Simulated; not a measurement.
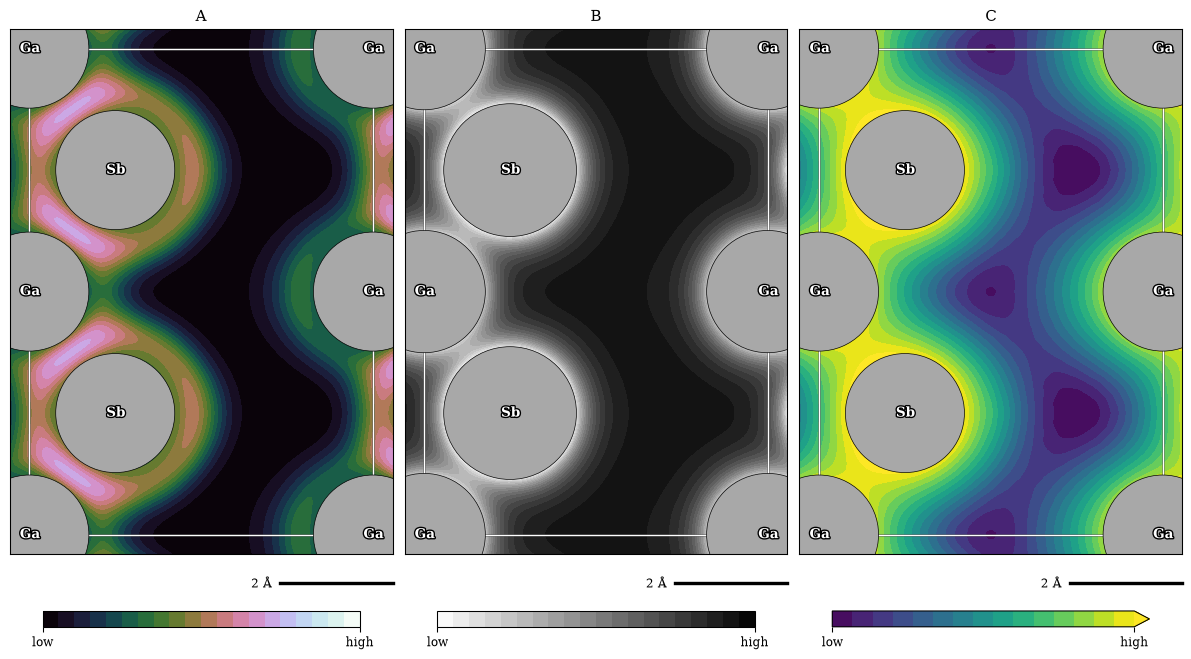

GaSb: 3 fields on the (101) plane of the conventional cell, with unlabelled colour scales. Grey discs cover the atomic cores.

Space group F-43m; started from the measured structure prototype, which need not be the ambient phase; computed pressure about 2 GPa in this cell.

All numbers below come from an electronic-structure code, DFT, PBE with spin-orbit coupling, plane waves, PAW.

Input file:

```
crystal:
  lattice:
    - [0.0, 3.0658848228, 3.0658848228]
    - [3.0658848228, 0.0, 3.0658848228]
    - [3.0658848228, 3.0658848228, 0.0]
  atoms:
    - { symbol: Ga, position: [0.0, 0.0, 0.0] }
    - { symbol: Sb, position: [0.25, 0.25, 0.25] }
kpoints:
  mp_grid: { grid: [8, 8, 8] }
  band_path:
    path:
      - [0.0, 0.0, 0.0]
      - [-0.5, -0.5, 0.0]
      - [-0.375, -0.375, 0.25]
      - [-0.375, 0.0, 0.375]
      - [0.0, 0.0, 0.5]
      - [-0.5, -0.25, 0.25]
    npoints: 1
hamiltonian:
  xc: pbe
scf:
  occupations: { method: fermi_dirac, width: 0.02 }
  n_extra_bands: 8
magnetization:
  noncollinear: true
  spin_orbit: true
output:
  forces: true
  stress: true
  eigenvalues: true
  write_density: true
  write_potential: true
  elf: true
  volumetric_format: npy
```

Command:

```sh
dft run input.yaml --threads 2 --pin off --max-ram 2211MiB --backend cpu --events-out ev --progress --plain --runs-dir out
```

Below, planes, directions and counts refer to the conventional cell (a = 6.13 Å, b = 6.13 Å, c = 6.13 Å, α = 90.00°, β = 90.00°, γ = 90.00°).

The panels show electron localisation function, electrostatic potential energy of an electron and valence pseudo-density in some order. Assign them.

Panel A: electron localisation function. Panel B: electrostatic potential energy of an electron (low next to the atoms, rising into the space between them). Panel C: valence pseudo-density. From the grid: Ga–Sb (2.66 Å): ρ is about 0.42 e/Å³ halfway; the ELF peaks at about 0.70 between the atoms.

Time and hardware: the run behind this (2 atoms in its input) took 22 s of wall time on 2 threads (processor not recorded). The program was a development build.
